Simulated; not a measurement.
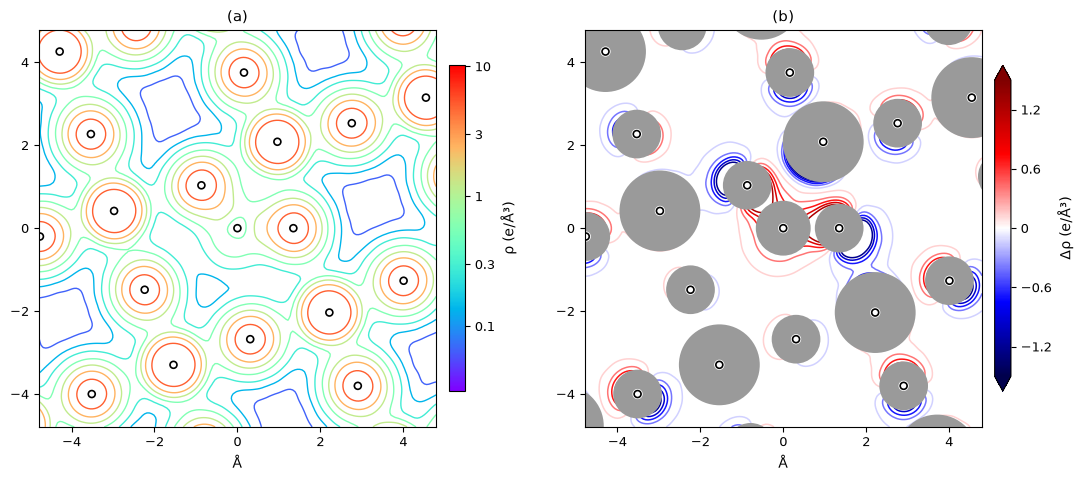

A point defect in BaTiO3, in a 40-site supercell (relaxed): (a) valence pseudo-density and (b) its difference from the perfect crystal, on a plane through the defect site (centre) and two of its neighbours; periodic copies of the defect may show near the edges. Circles mark nuclei; grey discs cover the cores in (b).

Host space group P4mm; k mesh 2×2×2, Gaussian smearing of 0.05 eV; spin-polarised. Periodic copies of the defect are only 8.0 Å apart, so its states may overlap. The defect started at one place with small seeded moments; other sites and spin states weren't tried.

Theory: DFT PBE, scalar-relativistic, plane waves, PAW.

Q: Which defect is it: interstitial B, a titanium vacancy or interstitial Li?

A: Interstitial B: the cell holds an extra atom off the host sites. Counted by group (filled d shells left out), the cell holds 3 valence electrons more than the perfect one, and a moment of 1.1 μB.

Time and hardware: 3 timed runs behind this (inputs of 40 to 41 atoms) needed 9.8 s to 21 min of wall time each, on 4 threads of Arm Neoverse V1. The machines were shared, and the program was a development build.
